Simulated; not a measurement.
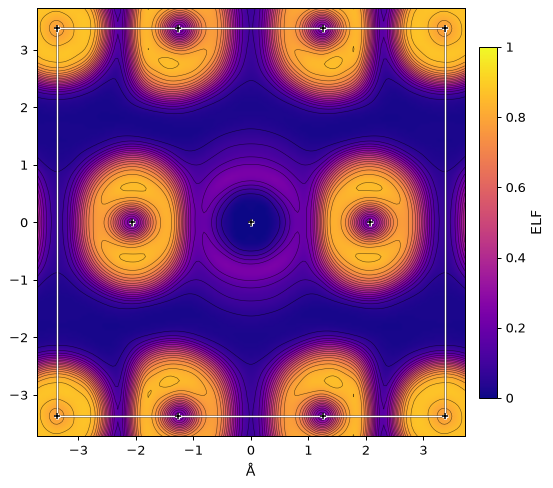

The electron localisation function on a plane through atoms (crosses mark nuclei in the plane).

These are results of DFT PBEsol, scalar-relativistic, plane waves, PAW, not measurements.

Candidates:
A. LuSn$_{7}$O$_{16}$ (cell with a defect), a = 6.74 Å, b = 6.74 Å, c = 8.00 Å, α = 114.92°, β = 114.92°, γ = 90.00°. Spin-polarised.
B. Sn$_{7}$BiO$_{16}$ (cell with a defect), a = 6.74 Å, b = 6.74 Å, c = 8.00 Å, α = 114.92°, β = 114.92°, γ = 90.00°. The program warned that a starting moment wasn't kept; spin-polarised, but the moments vanished.

**Which candidate gave the map?**

Candidate A: LuSn$_{7}$O$_{16}$ on the (001) plane of the calculation cell, which holds Lu, Sn and O. Lu–O (2.11 Å): the ELF peaks at about 0.85 in the valence shell of O, 0.6 Å from its nucleus, and drops to about 0.15 between the two atoms: no localised pair shows between them. Sn–O (2.07 Å): the ELF peaks at about 0.85 in the valence shell of O, 0.6 Å from its nucleus, and is about 0.25 at the midpoint: no localised pair shows between them.

Cost: of two timed runs behind this (PBEsol relaxation; inputs of 24 atoms), the shorter took 55 s of wall time and the longer 70 s, on 8 threads of Arm Neoverse V1. The hosts were shared with other jobs. The program was a development build.
